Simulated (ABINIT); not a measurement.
**Phonon calculation, with input and output: Al₂Cu (part 1 of 2)**

Al₂Cu (3 atoms in the cell), computed with Kohn-Sham DFT of a periodic cell, PBEsol, PseudoDojo NC SR PBEsol v0.4.1 standard, no spin polarisation (ABINIT 10.8.3).

The structure derives from a Materials Project entry.

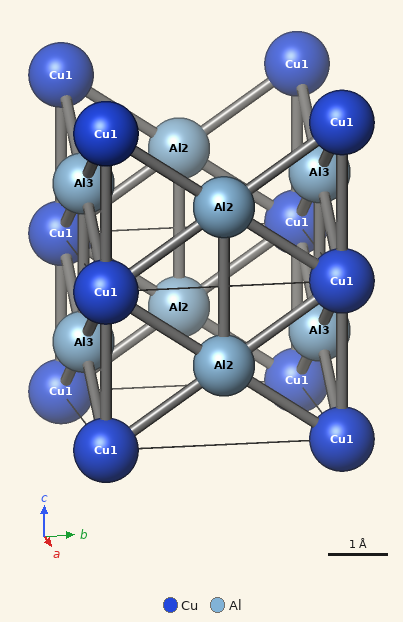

The structure (ball-and-stick view of the cell of the calculation, repeated 1 × 1 × 2, seen slightly off an axis; atoms are numbered from 1 in the order of the input). An atom can appear more than once, as a periodic image.

Input file
```
ndtset 2

pp_dirpath "./"
pseudos "Cu.upf, Al.upf"

acell 3*1.0
rprim
     7.7797121743     0.0000000000     0.0000000000
     0.0000000000     7.7797121743     0.0000000000
     0.0000000000     0.0000000000     5.2926032760
ntypat 2
znucl 29 13
natom 3
typat 1 2 2
chkprim 0
chksymtnons 0
tolsym 1.0e-6
xred
            0.0            0.0            0.0
            0.0            1/2            1/2
            1/2            0.0            1/2

ecut 46.0
ecutsm 0.5

ngkpt 8 8 12
nshiftk 1
shiftk 0.0 0.0 0.0

ixc -116133

nband 21
occopt 7
tsmear 0.136 eV

nstep 80

prteig 0
prtebands 0
prtwf 0
prtden 0
prtpot 0

kptopt1 1
tolvrs1 1.0e-15
prtwf1 1
tolwfr1 1.0e-14
nbdbuf1 4
nline1 6

rfphon2 1
rfatpol2 1 3
rfdir2 1 1 1
getwfk2 1
kptopt2 2
nqpt2 1
qpt2 0.0 0.0 0.0
tolvrs2 1.0e-8
```

File mrgddb.in
```
merged_DDB
Al2Cu
2
runo_DS1_DDB
runo_DS2_DDB
```

File anaddb.abi
```
ddb_filepath "merged_DDB"
output_file "anaddb.abo"
outdata_prefix "ana"
asr 1
chneut 0
dipdip 0
dieflag 0
enunit 0
eivec 1
nph1l 1
qph1l 0.0 0.0 0.0 1.0
```

Run as:
```bash
mpirun --bind-to none -np 4 abinit run.abi > log 2>&1
mrgddb < mrgddb.in > mrgddb.log 2>&1
anaddb anaddb.abi > anaddb.log 2>&1
```

The program's output
```
.Version 10.8.3 of ABINIT
 DATASET    1 : space group P4/m m m (#123); Bravais tP (primitive tetrag.)
================================================================================
 Values of the parameters that define the memory need for DATASET  1.
     intxc =       0    ionmov =       0      iscf =       7    lmnmax =       6
     lnmax =       6     mgfft =      48  mpssoang =       3    mqgrid =    3001
     natom =       3  nloc_mem =       1    nspden =       1   nspinor =       1
    nsppol =       1      nsym =      16    n1xccc =    2501    ntypat =       2
    occopt =       7   xclevel =       2
       mpw =        4812          nfft =       82944          nkpt =         105
================================================================================
================================================================================

 DATASET    2 : space group P4/m m m (#123); Bravais tP (primitive tetrag.)
================================================================================
 Values of the parameters that define the memory need for DATASET  2 (RF).
     intxc =       0      iscf =       7    lmnmax =       6     lnmax =       6
     mgfft =      48  mpssoang =       3    mqgrid =    3001     natom =       3
  nloc_mem =       1    nspden =       1   nspinor =       1    nsppol =       1
      nsym =      16    n1xccc =    2501    ntypat =       2    occopt =       7
   xclevel =       2
      nfft =       82944          nkpt =         388
================================================================================
================================================================================

--------------------------------------------------------------------------------
------------- Echo of variables that govern the present computation ------------
--------------------------------------------------------------------------------
 -outvars: echo values of preprocessed input variables --------
            acell      1.0000000000E+00  1.0000000000E+00  1.0000000000E+00 Bohr
              amu      6.35460000E+01  2.69815390E+01
          chkprim           0
      chksymtnons           0
             ecut      4.60000000E+01 Hartree
           ecutsm      5.00000000E-01 Hartree
           getwfk1          0
           getwfk2          1
                       outvar_i_n : Printing only first  50 k-points.
              ixc     -116133
           jdtset        1    2
                       outvar_i_n : Printing only first  50 k-points.
           kptopt1          1
           kptopt2          2
         kptrlatt        8    0    0      0    8    0      0    0   12
          kptrlen      6.22376974E+01
            natom           3
            nband1         21
            nband2         21
           nbdbuf1          4
           nbdbuf2          2
           ndtset           2
            ngfft          48      48      36
             nkpt1        105
             nkpt2        388
            nline1          6
            nline2          4
             nqpt1          0
             nqpt2          1
            nstep          80
             nsym          16
           ntypat           2
                       prtocc : prtvol=0, do not print more k-points.
                       prtocc : prtvol=0, do not print more k-points.
           occopt           7
        optdriver1          0
        optdriver2          1
           prtden           0
        prtebands           0
           prteig           0
            prtwf1          1
            prtwf2          0
           rfphon1          0
           rfphon2          1
            rprim      7.7797121743E+00  0.0000000000E+00  0.0000000000E+00
                       0.0000000000E+00  7.7797121743E+00  0.0000000000E+00
                       0.0000000000E+00  0.0000000000E+00  5.2926032760E+00
          spgroup         123
           tolsym      1.00000000E-06
           tolvrs1     1.00000000E-15
           tolvrs2     1.00000000E-08
           tolwfr1     1.00000000E-14
           tolwfr2     0.00000000E+00
           tsmear      4.99790782E-03 Hartree
            typat      1  2  2
                       outvars : Printing only first  50 k-points.
           xangst      0.0000000000E+00  0.0000000000E+00  0.0000000000E+00
                       0.0000000000E+00  2.0584231936E+00  1.4003625191E+00
                       2.0584231936E+00  0.0000000000E+00  1.4003625191E+00
            xcart      0.0000000000E+00  0.0000000000E+00  0.0000000000E+00
                       0.0000000000E+00  3.8898560871E+00  2.6463016380E+00
                       3.8898560871E+00  0.0000000000E+00  2.6463016380E+00
             xred      0.0000000000E+00  0.0000000000E+00  0.0000000000E+00
                       0.0000000000E+00  5.0000000000E-01  5.0000000000E-01
                       5.0000000000E-01  0.0000000000E+00  5.0000000000E-01
            znucl       29.00000   13.00000

================================================================================

 chkinp: Checking input parameters for consistency, jdtset=   1.

 chkinp: Checking input parameters for consistency, jdtset=   2.

================================================================================
== DATASET  1 ==================================================================

--- !DatasetInfo
iteration_state: {dtset: 1, }
dimensions: {natom: 3, nkpt: 105, mband: 21, nsppol: 1, nspinor: 1, nspden: 1, mpw: 4812, }
cutoff_energies: {ecut:  46.0, pawecutdg:  -1.0, }
electrons: {nelect:   2.50000000E+01, charge:   0.00000000E+00, occopt:   7.00000000E+00, tsmear:   4.99790782E-03, }
meta: {optdriver: 0, ionmov: 0, optcell: 0, iscf: 7, paral_kgb: 0, }
...

 Real(R)+Recip(G) space primitive vectors, cartesian coordinates (Bohr,Bohr^-1):
 R(1)=  7.7797122  0.0000000  0.0000000  G(1)=  0.1285395  0.0000000  0.0000000
 R(2)=  0.0000000  7.7797122  0.0000000  G(2)=  0.0000000  0.1285395  0.0000000
 R(3)=  0.0000000  0.0000000  5.2926033  G(3)=  0.0000000  0.0000000  0.1889429
 Unit cell volume ucvol=  3.2032911E+02 bohr^3
 Angles (23,13,12)=  9.00000000E+01  9.00000000E+01  9.00000000E+01 degrees

 getcut: wavevector=  0.0000  0.0000  0.0000  ngfft=  48  48  36
         ecut(hartree)=     46.000   => boxcut(ratio)=   2.02085

--- Pseudopotential description ------------------------------------------------
- pspini: atom type   1  psp file is ./Cu.upf
  29.00000  19.00000  180301                  znucl, zion, pspdat
12 -116133 2 -1 1492                          pspcod,pspxc,lmax,lloc,mmax
     nproj     2     2     2

- pspini: atom type   2  psp file is ./Al.upf
  13.00000   3.00000  180301                  znucl, zion, pspdat
12 -116133 2 -1 1876                          pspcod,pspxc,lmax,lloc,mmax
     nproj     2     2     2

   5.75126967E+02                                ecore*ucvol(ha*bohr**3)
--------------------------------------------------------------------------------

================================================================================

--- !BeginCycle
iteration_state: {dtset: 1, }
solver: {iscf: 7, nstep: 80, nline: 6, wfoptalg: 0, }
tolerances: {tolwfr: 1.00E-14, tolvrs: 1.00E-15, }
...

     iter   Etot(hartree)      deltaE(h)  residm     vres2
 ETOT  1  -193.42487390978    -1.934E+02 1.713E-01 2.422E+03
 ETOT  2  -192.96443067142     4.604E-01 1.006E-03 6.396E+03
 ETOT  3  -194.02604384519    -1.062E+00 8.176E-03 5.348E+02
 ETOT  4  -194.06934161711    -4.330E-02 2.272E-04 2.240E+02
 ETOT  5  -194.09489771804    -2.556E-02 1.234E-03 4.684E+01
 ETOT  6  -194.10255298278    -7.655E-03 1.146E-04 2.867E-02
 ETOT  7  -194.10255961318    -6.630E-06 8.485E-08 2.514E-04
 ETOT  8  -194.10255958792     2.526E-08 7.245E-10 2.790E-04
 ETOT  9  -194.10255963300    -4.508E-08 6.785E-10 6.893E-07
 ETOT 10  -194.10255963307    -6.969E-11 2.830E-12 6.633E-08
 ETOT 11  -194.10255963309    -1.333E-11 1.156E-13 2.700E-09
 ETOT 12  -194.10255963310    -9.919E-12 1.298E-14 5.792E-11
 ETOT 13  -194.10255963309     1.029E-11 7.660E-15 4.701E-12
 ETOT 14  -194.10255963310    -1.634E-11 7.605E-15 4.687E-14
 ETOT 15  -194.10255963308     2.160E-11 7.607E-15 4.399E-15
 ETOT 16  -194.10255963308    -4.263E-12 7.607E-15 2.042E-16

 At SCF step   16  max residual=  7.61E-15 < tolwfr=  1.00E-14 AND vres2   =  2.04E-16 < tolvrs=  1.00E-15 =>converged.

 Cartesian components of stress tensor (hartree/bohr^3)
  sigma(1 1)=  2.84473554E-05  sigma(3 2)=  0.00000000E+00
  sigma(2 2)=  2.84473554E-05  sigma(3 1)=  0.00000000E+00
  sigma(3 3)= -6.95842310E-05  sigma(2 1)=  0.00000000E+00

--- !ResultsGS
iteration_state: {dtset: 1, }
comment   : Summary of ground state results
lattice_vectors:
- [  7.7797122,   0.0000000,   0.0000000, ]
- [  0.0000000,   7.7797122,   0.0000000, ]
- [  0.0000000,   0.0000000,   5.2926033, ]
lattice_lengths: [   7.77971,    7.77971,    5.29260, ]
lattice_angles: [ 90.000,  90.000,  90.000, ] # degrees, (23, 13, 12)
lattice_volume:   3.2032911E+02
convergence: {deltae: -4.263E-12, res2:  2.042E-16, residm:  7.607E-15, diffor: null, }
etotal    :  -1.94102560E+02
entropy   :   0.00000000E+00
fermie    :   2.85817115E-01
cartesian_stress_tensor: # hartree/bohr^3
- [  2.84473554E-05,   0.00000000E+00,   0.00000000E+00, ]
- [  0.00000000E+00,   2.84473554E-05,   0.00000000E+00, ]
- [  0.00000000E+00,   0.00000000E+00,  -6.95842310E-05, ]
pressure_GPa:   1.2445E-01
xred      :
- [  0.0000E+00,   0.0000E+00,   0.0000E+00, Cu]
- [  0.0000E+00,   5.0000E-01,   5.0000E-01, Al]
- [  5.0000E-01,   0.0000E+00,   5.0000E-01, Al]
cartesian_forces: # hartree/bohr
- [ -0.00000000E+00,  -0.00000000E+00,  -0.00000000E+00, ]
- [ -0.00000000E+00,  -0.00000000E+00,  -0.00000000E+00, ]
- [ -0.00000000E+00,  -0.00000000E+00,  -0.00000000E+00, ]
force_length_stats: {min:   0.00000000E+00, max:   0.00000000E+00, mean:   0.00000000E+00, }
...

 Integrated electronic density in atomic spheres:
 ------------------------------------------------
 Atom  Sphere_radius  Integrated_density
    1        2.00000         17.42026773
    2        2.00000          0.89376265
    3        2.00000          0.89376265
================================================================================

 ----iterations are completed or convergence reached----

 Mean square residual over all n,k,spin=   16.612E-16; max=  76.068E-16
 reduced coordinates (array xred) for    3 atoms
       0.000000000000      0.000000000000      0.000000000000
       0.000000000000      0.500000000000      0.500000000000
       0.500000000000      0.000000000000      0.500000000000
 rms dE/dt=  0.0000E+00; max dE/dt=  0.0000E+00; dE/dt below (all hartree)
    1       0.000000000000      0.000000000000      0.000000000000
    2       0.000000000000      0.000000000000      0.000000000000
    3       0.000000000000      0.000000000000      0.000000000000

 cartesian coordinates (angstrom) at end:
    1      0.00000000000000     0.00000000000000     0.00000000000000
    2      0.00000000000000     2.05842319361564     1.40036251905486
    3      2.05842319361564     0.00000000000000     1.40036251905486

 cartesian forces (hartree/bohr) at end:
    1     -0.00000000000000    -0.00000000000000    -0.00000000000000
    2     -0.00000000000000    -0.00000000000000    -0.00000000000000
    3     -0.00000000000000    -0.00000000000000    -0.00000000000000
 frms,max,avg= 0.0000000E+00 0.0000000E+00   0.000E+00  0.000E+00  0.000E+00 h/b

 cartesian forces (eV/Angstrom) at end:
    1     -0.00000000000000    -0.00000000000000    -0.00000000000000
    2     -0.00000000000000    -0.00000000000000    -0.00000000000000
    3     -0.00000000000000    -0.00000000000000    -0.00000000000000
 frms,max,avg= 0.0000000E+00 0.0000000E+00   0.000E+00  0.000E+00  0.000E+00 e/A
 length scales=  1.000000000000  1.000000000000  1.000000000000 bohr
              =  0.529177210544  0.529177210544  0.529177210544 angstroms
 Fermi (or HOMO) energy (hartree) =   0.28582   Average Vxc (hartree)=  -0.38704
 Eigenvalues (hartree) for nkpt= 105  k points:
 kpt#   1, nband= 21, wtk=  0.00130, kpt=  0.0000  0.0000  0.0000 (reduced coord)
  -3.89722   -2.33781   -2.33781   -2.33642   -0.10968    0.08023    0.10134    0.12792
   0.13818    0.13818    0.18916    0.18916    0.27744    0.31139    0.50097    0.50097
   0.53787    0.53997    0.55519    0.75726    0.77084
      occupation numbers for kpt#   1
   2.00000    2.00000    2.00000    2.00000    2.00000    2.00000    2.00000    2.00000
   2.00000    2.00000    2.00000    2.00000    1.98225    0.00000    0.00000    0.00000
   0.00000    0.00000    0.00000    0.00000    0.00000
 prteigrs : prtvol=0 or 1, do not print more k-points.

--- !EnergyTerms
iteration_state     : {dtset: 1, }
comment             : Components of total free energy in Hartree
kinetic             :  8.84144225612394E+01
hartree             :  9.28811822617705E+01
xc                  : -2.52573232489502E+01
Ewald energy        : -8.41308172206630E+01
psp_core            :  1.79542525923005E+00
local_psp           : -2.35351657665327E+02
non_local_psp       : -3.24535561126703E+01
internal            : -1.94102324165370E+02
'-kT*entropy'       : -2.35467714585420E-04
total_energy        : -1.94102559633085E+02
total_energy_eV     : -5.28179972150943E+03
band_energy         : -1.97703855729570E+01
...

 Cartesian components of stress tensor (hartree/bohr^3)
  sigma(1 1)=  2.84473554E-05  sigma(3 2)=  0.00000000E+00
  sigma(2 2)=  2.84473554E-05  sigma(3 1)=  0.00000000E+00
  sigma(3 3)= -6.95842310E-05  sigma(2 1)=  0.00000000E+00
```

The PBEsol phonon run behind this took 9.8 min of wall time on 4 MPI ranks of Arm Neoverse V2. The host was shared with other jobs.
